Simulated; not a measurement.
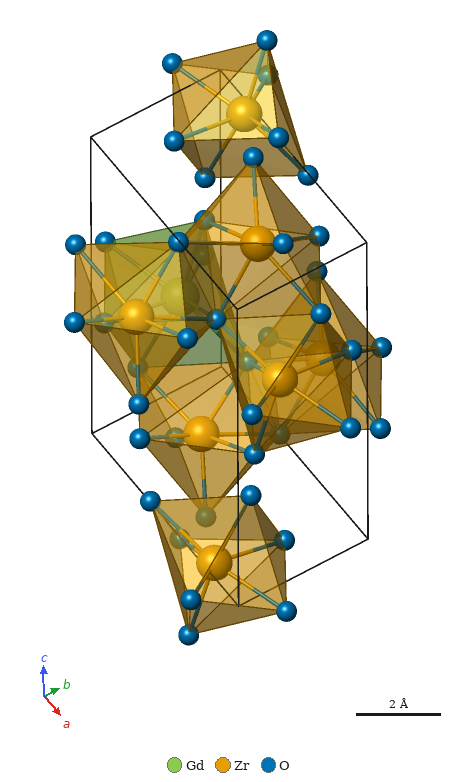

Fig. 1: The starting structure (polyhedral view of the cell of the calculation, seen slightly off an axis; polyhedra are completed across the faces of the cell).

**Geometry relaxation of GdZr₇O₁₆ (charge −1) (part 1 of 4)**

- system: GdZr₇O₁₆ (defect cell, 24 atoms in the cell, total charge −1)
- method: DFT PBE, scalar-relativistic, plane waves, PAW, spin-polarised

The structure derives from a Materials Project entry. It belongs to a series of runs on one base structure; here: Gd_Zr, charge -1, atoms relaxed at the host's cell. Figures and captions count atoms from 1; the log counts them from 0 in places.

**Input**
```yaml
crystal:
  lattice:
    - [-4.2974407741, 0.0, -5.2917550941]
    - [5.1895664815, 5.2420801746, -0.011986386]
    - [5.1895664815, -5.2420801746, -0.011986386]
  atoms:
    - { symbol: Gd, position: [0.2084803252, 0.4500698009, 0.4812065414], spin: 7.0 }
    - { symbol: Zr, position: [0.211855373, 0.9462961448, 0.9867884592] }
    - { symbol: Zr, position: [0.7117451121, 0.4861373763, 0.9442876828] }
    - { symbol: Zr, position: [0.7087729401, 0.986397098, 0.4435731319] }
    - { symbol: Zr, position: [0.2895746956, 0.0200789227, 0.5573083937] }
    - { symbol: Zr, position: [0.2937278063, 0.5134889061, 0.0534683804] }
    - { symbol: Zr, position: [0.7884341721, 0.0523752663, 0.010742951] }
    - { symbol: Zr, position: [0.791591274, 0.5613321082, 0.5166253293] }
    - { symbol: O, position: [0.1423660634, 0.708753756, 0.5233730593] }
    - { symbol: O, position: [0.1555867118, 0.1942060275, 0.0290082677] }
    - { symbol: O, position: [0.646237568, 0.012493284, 0.6940475841] }
    - { symbol: O, position: [0.6570402586, 0.5135036603, 0.1969892249] }
    - { symbol: O, position: [0.972342016, 0.3874007814, 0.1182041757] }
    - { symbol: O, position: [0.980141502, 0.9026564208, 0.6470089463] }
    - { symbol: O, position: [0.5339288246, 0.3633271122, 0.6134598475] }
    - { symbol: O, position: [0.5187951706, 0.8655050655, 0.1038742676] }
    - { symbol: O, position: [0.4786422238, 0.1358374254, 0.8926604682] }
    - { symbol: O, position: [0.4949071792, 0.6443860496, 0.3847558523] }
    - { symbol: O, position: [0.0076715092, 0.090415485, 0.3569554934] }
    - { symbol: O, position: [0.0276598459, 0.6127384127, 0.8636118337] }
    - { symbol: O, position: [0.3562524479, 0.4747323077, 0.8191613602] }
    - { symbol: O, position: [0.3446223594, 0.9747336503, 0.3053863064] }
    - { symbol: O, position: [0.848212825, 0.8031656678, 0.9775418183] }
    - { symbol: O, position: [0.8314117963, 0.2999692705, 0.4799606246] }
  host:
    lattice:
      - [5.1895664815, 0.0, -0.011986386]
      - [0.0, 5.2420801746, 0.0]
      - [-0.8921257074, 0.0, 5.3037414801]
    atoms:
      - { symbol: Zr, position: [0.7242321835, 0.9562064424, 0.7899661581] }
      - { symbol: Zr, position: [0.7242321835, 0.5437935576, 0.2899661581] }
      - { symbol: Zr, position: [0.2757678165, 0.4562064424, 0.7100338419] }
      - { symbol: Zr, position: [0.2757678165, 0.0437935576, 0.2100338419] }
      - { symbol: O, position: [0.0649840355, 0.1736495708, 0.8500018247] }
      - { symbol: O, position: [0.0649840355, 0.3263504292, 0.3500018247] }
      - { symbol: O, position: [0.549015862, 0.2567540145, 0.0244693447] }
      - { symbol: O, position: [0.450984138, 0.7567540145, 0.4755306553] }
      - { symbol: O, position: [0.549015862, 0.2432459855, 0.5244693447] }
      - { symbol: O, position: [0.450984138, 0.7432459855, 0.9755306553] }
      - { symbol: O, position: [0.9350159645, 0.6736495708, 0.6499981753] }
      - { symbol: O, position: [0.9350159645, 0.8263504292, 0.1499981753] }
total_charge: -1
basis:
  ecutwfc: 420
  xc_grid: 2
kpoints:
  mp_grid: { grid: [2, 2, 2], shift: [0.5, 0.5, 0.5] }
hamiltonian:
  xc: pbe
scf:
  occupations: { method: gaussian, width: 0.02 }
  lower_state_search: "off"
output:
  forces: true
  stress: false
  eigenvalues: true
  populations: true
  hubbard: { sites: [{ species: Gd, l: f }] }
  charged_corrections:
    defect_position: [0.21003384, 0.44523623, 0.48902979]
    epsilon: [[24.6542, 0.0, 1.482], [0.0, 22.8671, 0.0], [1.482, 0.0, 18.4936]]
  write_density: true
  write_potential: true
  elf: true
  volumetric_format: npy
magnetization:
  spin_polarized: true
relax:
  adjacent_minimum: "off"
  f_tol: 0.03
  max_steps: 40
```

Hardware: 8 threads of Arm Neoverse V2, 24 GiB of memory available, shared host.

Launch command:
```bash
dft run input.yaml --threads 8 --pin off --max-ram 16384MiB --backend cpu --events-out ev --progress --plain --runs-dir out
```

**The program's output**
```
Gd: projections on atomic orbitals take those of the free atom [Kr 4d10] 4f7 5s2 5p6 5d1 6s2, of charge +0.00 (hamiltonian.pseudopotentials.projection_atoms); the dataset's partial waves leave at most 2.5e-4 of an orbital's norm unspanned inside its sphere
Engine: dft, aarch64-unknown-linux-gnu
Pseudopotentials: kind: paw
Pseudopotential: Gd, paw, valence charge 18, recommended cutoff 420 eV (normal), Gd.paw
Pseudopotential: Zr, paw, valence charge 12, recommended cutoff 420 eV (normal), Zr.paw
Pseudopotential: O, paw, valence charge 6, recommended cutoff 420 eV (normal), O.paw
Functional definition: PBE
  parameter kappa = 0.804
  parameter beta = 0.06672455060314922
  exchange = pbe_x(kappa = kappa, mu = beta*pi^2/3)
  correlation = pbe_c(beta = beta)
Crystal: 24 atoms, lattice volume = 288.455 Å³
Basis set: ecut = 420 eV, 5661 PW (Γ), exchange–correlation on 96×100×100 points (8 copies of the dense FFT grid, shifted against one another)
Bands: 127, of which v1, the nominal top of the filled ones, is band 100 counted from 1 (99 counted from 0)
Symmetry: 1 space group operations
Space group: P1 (ITA 1), of the structure as read, at distance tolerance 6.6e-5 Å
Magnetic group: BNS 1.1 (UNI 1), of the structure as read, at distance tolerance 6.6e-5 Å
k-points: 4 of 8 (time reversal used)
Non-local potential: Gd, projectors of the file, l = 0: 3, l = 1: 2, l = 2: 2, l = 3: 3
Non-local potential: Zr, projectors of the file, l = 0: 3, l = 1: 2, l = 2: 2, l = 3: 2
Non-local potential: O, projectors of the file, l = 0: 2, l = 1: 2, l = 2: 1
PAW form: soft (Blöchl's): semilocal exchange-correlation on the pseudo side does not see the compensation charge
PAW one-centre angular grid: Gd, 590 points (default); XC on 64 Gauss nodes
PAW one-centre angular grid: Zr, 590 points (default); XC on 64 Gauss nodes
PAW one-centre angular grid: O, 110 points (default); XC on 64 Gauss nodes
Initial density: superposition of atomic densities (chi_scale 0.1, normalization cell, long waves kept (reshape's long-wave potential 0.06 eV rms))
Starting moments: Σ|m| = 7 μB on 1 of 24 sites
Initial wavefunctions: pseudopotential atomic-orbital guess
Functional: x = pbe(κ = 0.804, μ = 0.2195149727645171), c = pbe(β = 0.06672455060314922)
SCF iter   1: F=—  HF=-47730.348479 eV  |F-HF|=—  |Δ(HF+E_count)|=         —  Δρ=2.59e-1 (↑9.86e-2 ↓2.59e-1)  dr2=5.11e2  dr2_m=2.10e1  M=1.306 μB ∫|m|=1.407 μB  β_m=0.03  ethr=3.10e-3  ⟨swp⟩=5.8  Hψ=3698  notcnv=0  defer=74
Mixer restart at iter 1: flushing history
preconditioner: auto → Resta (q_TF=auto, 2.565 Å⁻¹)  ε∞=4.5  [insulator: Δε(μ)=0.038 eV  Ē_g=15.709 eV  σ=0.020 eV  W_gap=0.67  n_scr=76 (ndim 8)  ℏωp=29.6 eV  f_vac=0.000  D(μ)=25.45/eV (n_scr^D=314)  ε∞_Penn≈4.5]
spin=Collinear: Resta preconditioning applied to the charge; magnetization (m = ρ↑ − ρ↓) channel mixes plain (no charge-response kernel on spin).
SCF iter   2: F=—  HF=-47725.345488 eV  |F-HF|=—  |Δ(HF+E_count)|=    5.00e0  Δρ=9.31e-2 (↑8.65e-2 ↓9.31e-2)  dr2=8.69e0  dr2_m=1.96e1  M=7.000 μB ∫|m|=7.061 μB  β_m=0.47  ethr=3.10e-3  ⟨swp⟩=2.8  Hψ=1677  notcnv=0  defer=160
Mixer restart at iter 2: flushing history
SCF iter   3: F=—  HF=-47724.392109 eV  |F-HF|=—  |Δ(HF+E_count)|=   9.53e-1  Δρ=5.64e-2 (↑5.10e-2 ↓5.64e-2)  dr2=6.43e0  dr2_m=6.32e0  M=7.000 μB ∫|m|=7.023 μB  β_m=0.71  ethr=3.10e-3  ⟨swp⟩=2.0  Hψ=1804  notcnv=0  defer=161
Mixer restart at iter 3: flushing history
SCF iter   4: F=—  HF=-47723.276850 eV  |F-HF|=—  |Δ(HF+E_count)|=    1.12e0  Δρ=2.72e-2 (↑2.38e-2 ↓2.72e-2)  dr2=4.11e0  dr2_m=8.25e-1  M=7.000 μB ∫|m|=7.009 μB  β_m=0.94  ethr=3.10e-3  ⟨swp⟩=2.0  Hψ=1804  notcnv=0  defer=164
Mixer restart at iter 4: flushing history
SCF iter   5: F=—  HF=-47724.248675 eV  |F-HF|=—  |Δ(HF+E_count)|=   9.72e-1  Δρ=1.48e-2 (↑1.48e-2 ↓1.48e-2)  dr2=2.34e0  dr2_m=3.12e-2  M=7.000 μB ∫|m|=7.008 μB  β_m=0.30  ethr=2.07e-3  ⟨swp⟩=1.6  Hψ=910  notcnv=0  defer=174
Mixer restart at iter 5: flushing history
spin-set hold released at iteration 5 (site moments contracting): the magnetisation degrees of freedom join the quasi-Newton model from the next iteration; the mixer history was flushed
SCF iter   6: F=—  HF=-47725.886450 eV  |F-HF|=—  |Δ(HF+E_count)|=    1.64e0  Δρ=1.15e-2 (↑1.13e-2 ↓1.15e-2)  dr2=1.36e0  dr2_m=1.86e-2  M=7.000 μB ∫|m|=7.012 μB  β_m=0.65  ethr=1.18e-3  ⟨swp⟩=1.5  Hψ=1266  notcnv=0  defer=174
SCF iter   7: F=—  HF=-47727.464822 eV  |F-HF|=—  |Δ(HF+E_count)|=    1.58e0  Δρ=1.99e-3 (↑1.99e-3 ↓1.85e-3)  dr2=5.76e-2  dr2_m=4.00e-4  M=7.000 μB ∫|m|=7.021 μB  β_m=0.82  ethr=6.81e-4  ⟨swp⟩=3.0  Hψ=2350  notcnv=0  defer=157
SCF iter   8: F=—  HF=-47727.487434 eV  |F-HF|=—  |Δ(HF+E_count)|=   2.26e-2  Δρ=1.84e-3 (↑1.84e-3 ↓1.64e-3)  dr2=2.88e-2  dr2_m=8.93e-5  M=7.000 μB ∫|m|=7.023 μB  β_m=0.77  ethr=2.89e-5  ⟨swp⟩=3.1  Hψ=1767  notcnv=0  defer=157
SCF iter   9: F=—  HF=-47727.486290 eV  |F-HF|=—  |Δ(HF+E_count)|=   1.14e-3  Δρ=5.78e-4 (↑5.78e-4 ↓5.24e-4)  dr2=4.82e-3  dr2_m=2.75e-5  M=7.000 μB ∫|m|=7.021 μB  β_m=0.75  ethr=1.45e-5  ⟨swp⟩=2.8  Hψ=1799  notcnv=0  defer=157
SCF iter  10: F=—  HF=-47727.487826 eV  |F-HF|=—  |Δ(HF+E_count)|=   1.54e-3  Δρ=1.95e-4 (↑1.95e-4 ↓1.92e-4)  dr2=6.09e-4  dr2_m=5.03e-7  M=7.000 μB ∫|m|=7.021 μB  β_m=0.88  ethr=2.42e-6  ⟨swp⟩=2.1  Hψ=1570  notcnv=0  defer=157
SCF iter  11: F=—  HF=-47727.488352 eV  |F-HF|=—  |Δ(HF+E_count)|=   5.26e-4  Δρ=2.08e-4 (↑2.00e-4 ↓2.08e-4)  dr2=4.20e-4  dr2_m=2.48e-7  M=7.000 μB ∫|m|=7.021 μB  β_m=0.71  ethr=3.06e-7  ⟨swp⟩=2.0  Hψ=1662  notcnv=0  defer=157
SCF iter  12: F=-47727.488306 eV  HF=-47727.488301 eV  |F-HF|=5.24e-6  |Δ(HF+E_count)|=   5.14e-5  Δρ=2.06e-5 (↑2.06e-5 ↓1.59e-5)  dr2=2.84e-6  dr2_m=1.05e-7  M=7.000 μB ∫|m|=7.021 μB  ethr=1.13e-8  ⟨swp⟩=17.9  Hψ=9979  notcnv=0
SCF 1 converged in 12 iterations: F = -47727.488306 eV  dr2 = 2.84e-6
  greatest PAW one-centre occupation: 1.000 electrons in one spin orbital (limit 2), on the Gd atom at site 0 (counted from 0), in its partial waves of l = 0
relax step   1: F+E_penalty+E_count = -47727.48830602 eV  Δ(F+E_penalty+E_count) = +0.000e0 eV  max|allowed force component| = 8.780e-1 eV/Å  Δτ_max = 0.0000 Å  (12 SCF iters, dr2 threshold 2.25e-5 eV, accepted)
Initial density: handed on by an earlier stage of this run
Starting moments: Σ|m| = 7 μB on 1 of 24 sites; this step starts from the density that it was given
Initial wavefunctions: those handed on with the density
iter 1 solved again at ethr=1.24e-5 eV; its pass at ethr=3.10e-3 eV (dr2=2.47e-2 eV) is discarded
SCF iter   1: F=—  HF=-47727.533139 eV  |F-HF|=—  |Δ(HF+E_count)|=         —  Δρ=4.25e-3 (↑3.72e-3 ↓4.25e-3)  dr2=2.42e-2  dr2_m=3.20e-2  M=7.000 μB ∫|m|=7.022 μB  β_m=0.30  ethr=1.24e-5  ⟨swp⟩=2.0  Hψ=2837  notcnv=0  defer=156
preconditioner: auto → Resta (q_TF=auto, 2.565 Å⁻¹)  ε∞=4.4  [insulator: Δε(μ)=3.803 eV  Ē_g=16.002 eV  σ=0.020 eV  W_gap=1.00  n_scr=76 (ndim 8)  ℏωp=29.6 eV  f_vac=0.030  D(μ)=0.00/eV (n_scr^D=0)  ε∞_Penn≈4.4]
spin=Collinear: Resta preconditioning applied to the charge; magnetization (m = ρ↑ − ρ↓) channel mixes plain (no charge-response kernel on spin).
SCF iter   2: F=—  HF=-47727.535326 eV  |F-HF|=—  |Δ(HF+E_count)|=   2.19e-3  Δρ=2.96e-3 (↑2.58e-3 ↓2.96e-3)  dr2=7.85e-3  dr2_m=1.67e-2  M=7.000 μB ∫|m|=7.022 μB  β_m=0.57  ethr=1.22e-5  ⟨swp⟩=2.0  Hψ=1639  notcnv=0  defer=156
SCF iter   3: F=—  HF=-47727.540757 eV  |F-HF|=—  |Δ(HF+E_count)|=   5.43e-3  Δρ=7.96e-4 (↑7.57e-4 ↓7.96e-4)  dr2=2.43e-3  dr2_m=8.19e-4  M=7.000 μB ∫|m|=7.022 μB  β_m=0.56  ethr=3.94e-6  ⟨swp⟩=2.0  Hψ=1640  notcnv=0  defer=156
SCF iter   4: F=—  HF=-47727.540749 eV  |F-HF|=—  |Δ(HF+E_count)|=   8.08e-6  Δρ=9.34e-5 (↑8.64e-5 ↓9.34e-5)  dr2=1.36e-4  dr2_m=1.90e-6  M=7.000 μB ∫|m|=7.022 μB  β_m=0.78  ethr=1.22e-6  ⟨swp⟩=2.0  Hψ=1672  notcnv=0  defer=156
SCF iter   5: F=-47727.540767 eV  HF=-47727.540776 eV  |F-HF|=9.68e-6  |Δ(HF+E_count)|=   2.70e-5  Δρ=3.91e-5 (↑3.91e-5 ↓3.73e-5)  dr2=1.77e-5  dr2_m=3.28e-7  M=7.000 μB ∫|m|=7.022 μB  ethr=2.42e-8  ⟨swp⟩=16.1  Hψ=9282  notcnv=0
SCF 2 converged in 5 iterations: F = -47727.540767 eV  dr2 = 1.77e-5
relax step   2: F+E_penalty+E_count = -47727.54076676 eV  Δ(F+E_penalty+E_count) = -5.246e-2 eV  max|allowed force component| = 2.921e-1 eV/Å  Δτ_max = 0.0376 Å  (5 SCF iters, dr2 threshold 4.82e-5 eV, accepted)
SCF iter   1: F=—  HF=-47727.549691 eV  |F-HF|=—  |Δ(HF+E_count)|=         —  Δρ=1.59e-3 (↑1.39e-3 ↓1.59e-3)  dr2=2.15e-3  dr2_m=4.98e-3  M=7.000 μB ∫|m|=7.022 μB  β_m=0.30  ethr=1.52e-5  ⟨swp⟩=2.9  Hψ=2075  notcnv=0  defer=153
preconditioner: auto → Resta (q_TF=auto, 2.565 Å⁻¹)  ε∞=4.4  [insulator: Δε(μ)=3.736 eV  Ē_g=15.994 eV  σ=0.020 eV  W_gap=1.00  n_scr=76 (ndim 8)  ℏωp=29.6 eV  f_vac=0.031  D(μ)=0.00/eV (n_scr^D=0)  ε∞_Penn≈4.4]
spin=Collinear: Resta preconditioning applied to the charge; magnetization (m = ρ↑ − ρ↓) channel mixes plain (no charge-response kernel on spin).
SCF iter   2: F=—  HF=-47727.550219 eV  |F-HF|=—  |Δ(HF+E_count)|=   5.29e-4  Δρ=1.13e-3 (↑9.81e-4 ↓1.13e-3)  dr2=7.32e-4  dr2_m=2.59e-3  M=7.000 μB ∫|m|=7.022 μB  β_m=0.62  ethr=1.08e-6  ⟨swp⟩=2.0  Hψ=1276  notcnv=0  defer=153
SCF iter   3: F=—  HF=-47727.551134 eV  |F-HF|=—  |Δ(HF+E_count)|=   9.14e-4  Δρ=2.35e-4 (↑2.25e-4 ↓2.35e-4)  dr2=3.24e-4  dr2_m=4.74e-5  M=7.000 μB ∫|m|=7.022 μB  β_m=0.56  ethr=3.68e-7  ⟨swp⟩=2.0  Hψ=1603  notcnv=0  defer=153
SCF iter   4: F=—  HF=-47727.551091 eV  |F-HF|=—  |Δ(HF+E_count)|=   4.26e-5  Δρ=2.82e-5 (↑2.56e-5 ↓2.82e-5)  dr2=7.10e-6  dr2_m=3.29e-7  M=7.000 μB ∫|m|=7.022 μB  β_m=0.74  ethr=1.63e-7  ⟨swp⟩=2.0  Hψ=1603  notcnv=0  defer=153
SCF iter   5: F=-47727.551091 eV  HF=-47727.551092 eV  |F-HF|=7.71e-7  |Δ(HF+E_count)|=   8.13e-7  Δρ=1.20e-5 (↑1.20e-5 ↓1.16e-5)  dr2=1.34e-6  dr2_m=1.09e-8  M=7.000 μB ∫|m|=7.022 μB  ethr=2.68e-9  ⟨swp⟩=16.1  Hψ=8764  notcnv=0
SCF 3 converged in 5 iterations: F = -47727.551091 eV  dr2 = 1.34e-6
  Residual-converged pass: ⟨swp⟩=1.0  Hψ=1048  notcnv=0  max |occ|·‖R‖ = 7.0e-9 eV (tolerance 1.0e-8 eV)  dr2=1.34e-6  dr2_m=1.09e-8  dr2_onsite=3.85e-7  max |Δocc| = 0.0e0
relax step   3: F+E_penalty+E_count = -47727.55109131 eV  Δ(F+E_penalty+E_count) = -1.032e-2 eV  max|allowed force component| = 1.256e-1 eV/Å  Δτ_max = 0.0130 Å  (5 SCF iters, dr2 threshold 5.33e-6 eV, accepted)
SCF iter   1: F=—  HF=-47727.553785 eV  |F-HF|=—  |Δ(HF+E_count)|=         —  Δρ=1.66e-3 (↑1.49e-3 ↓1.66e-3)  dr2=6.43e-3  dr2_m=3.93e-3  M=7.000 μB ∫|m|=7.022 μB  β_m=0.30  ethr=7.91e-5  ⟨swp⟩=2.8  Hψ=1845  notcnv=0  defer=154
preconditioner: auto → Resta (q_TF=auto, 2.565 Å⁻¹)  ε∞=4.4  [insulator: Δε(μ)=3.747 eV  Ē_g=15.992 eV  σ=0.020 eV  W_gap=1.00  n_scr=76 (ndim 8)  ℏωp=29.6 eV  f_vac=0.030  D(μ)=0.00/eV (n_scr^D=0)  ε∞_Penn≈4.4]
spin=Collinear: Resta preconditioning applied to the charge; magnetization (m = ρ↑ − ρ↓) channel mixes plain (no charge-response kernel on spin).
SCF iter   2: F=—  HF=-47727.554519 eV  |F-HF|=—  |Δ(HF+E_count)|=   7.34e-4  Δρ=1.21e-3 (↑1.09e-3 ↓1.21e-3)  dr2=3.70e-3  dr2_m=2.04e-3  M=7.000 μB ∫|m|=7.022 μB  β_m=0.65  ethr=3.23e-6  ⟨swp⟩=1.0  Hψ=1176  notcnv=0  defer=154
SCF iter   3: F=—  HF=-47727.555544 eV  |F-HF|=—  |Δ(HF+E_count)|=   1.02e-3  Δρ=2.15e-4 (↑2.15e-4 ↓2.14e-4)  dr2=4.39e-4  dr2_m=7.24e-7  M=7.000 μB ∫|m|=7.022 μB  β_m=0.56  ethr=1.86e-6  ⟨swp⟩=2.2  Hψ=1571  notcnv=0  defer=154
SCF iter   4: F=—  HF=-47727.555454 eV  |F-HF|=—  |Δ(HF+E_count)|=   9.00e-5  Δρ=7.41e-5 (↑6.47e-5 ↓7.41e-5)  dr2=2.77e-5  dr2_m=4.37e-6  M=7.000 μB ∫|m|=7.022 μB  β_m=0.78  ethr=2.20e-7  ⟨swp⟩=2.0  Hψ=1339  notcnv=0  defer=154
SCF iter   5: F=—  HF=-47727.555475 eV  |F-HF|=—  |Δ(HF+E_count)|=   2.19e-5  Δρ=2.02e-5 (↑1.97e-5 ↓2.02e-5)  dr2=3.01e-6  dr2_m=1.75e-7  M=7.000 μB ∫|m|=7.022 μB  β_m=0.78  ethr=1.39e-8  ⟨swp⟩=2.0  Hψ=1602  notcnv=0  defer=154
SCF iter   6: F=-47727.555476 eV  HF=-47727.555477 eV  |F-HF|=5.69e-7  |Δ(HF+E_count)|=   1.16e-6  Δρ=1.02e-5 (↑1.02e-5 ↓9.97e-6)  dr2=8.94e-7  dr2_m=8.11e-9  M=7.000 μB ∫|m|=7.022 μB  ethr=8.77e-10  ⟨swp⟩=15.9  Hψ=8630  notcnv=0
SCF 4 converged in 6 iterations: F = -47727.555476 eV  dr2 = 8.94e-7
relax step   4: F+E_penalty+E_count = -47727.55547606 eV  Δ(F+E_penalty+E_count) = -4.385e-3 eV  max|allowed force component| = 9.155e-2 eV/Å  Δτ_max = 0.0352 Å  (6 SCF iters, dr2 threshold 1.75e-6 eV, accepted)
```

Time and hardware: the PBE relaxation behind this (24 atoms in its input) took 40 s on 8 threads of Arm Neoverse V2. The machine was shared with other jobs. The program was a development build.
